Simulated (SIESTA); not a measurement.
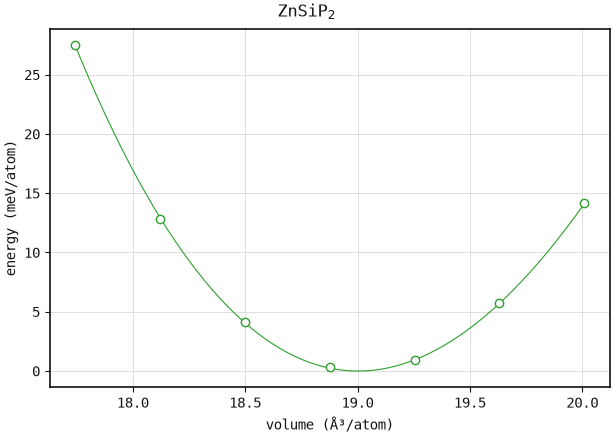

The picture above shows the energy against volume for ZnSiP₂, space group I-42d (No. 122).

The given structure:
```
CELL_PARAMETERS angstrom
-2.68670 2.68670 5.23003
2.68670 -2.68670 5.23003
2.68670 2.68670 -5.23003
ATOMIC_POSITIONS crystal
Zn 0.75000 0.25000 0.50000
Zn 0.00000 0.00000 0.00000
P 0.14230 0.62500 0.01730
P 0.60770 0.12500 0.98270
P 0.87500 0.85770 0.48270
P 0.37500 0.39230 0.51730
Si 0.25000 0.75000 0.50000
Si 0.50000 0.50000 0.00000
```

How it was computed, with SIESTA 5.4.2: DFT in numerical atomic orbitals with pseudopotentials, no spin polarisation; energies at scaled volumes of the given cell, shape and fractions fixed, counted from the fit's minimum, third-order Birch-Murnaghan fit. Level: PBEsol.

```json
{"setting": "k mesh", "value": "5×5×5"}
{"setting": "occupations", "value": "Fermi–Dirac"}
{"setting": "smearing width", "value": "0.05 eV"}
{"setting": "potentials", "value": "PseudoDojo 0.4 standard, converted to PSML, two zetas on semicore shells"}
{"setting": "program settings", "value": "basis DZP, mesh cutoff 800 Ry"}
```

From this curve and the settings, what does the calculation give for the pressure at the same points?

The pressure falls from 7.39 GPa at volume 17.74 Å³/atom to −4.28 GPa at 20.01 Å³/atom, and changes sign near 19.01 Å³/atom.

```json
{"volume (Å³/atom)": "17.74", "pressure (GPa)": "7.39"}
{"volume (Å³/atom)": "18.12", "pressure (GPa)": "4.93"}
{"volume (Å³/atom)": "18.50", "pressure (GPa)": "2.64"}
{"volume (Å³/atom)": "18.88", "pressure (GPa)": "0.68"}
{"volume (Å³/atom)": "19.25", "pressure (GPa)": "-1.17"}
{"volume (Å³/atom)": "19.63", "pressure (GPa)": "-2.85"}
{"volume (Å³/atom)": "20.01", "pressure (GPa)": "-4.28"}
```

Keep in mind: mulliken charges mean little with such far-reaching orbitals; short basis over semicore shells; valence orbitals made in semicore potential; the atomic fractions, and in a volume scan the shape, are frozen while scaling, which makes layered, chain and framework solids too stiff.

A run of the PBEsol equation of state behind this (8 atoms in its input) took 16 min on one thread of Arm Neoverse V1. The host was shared, so the time is rough.
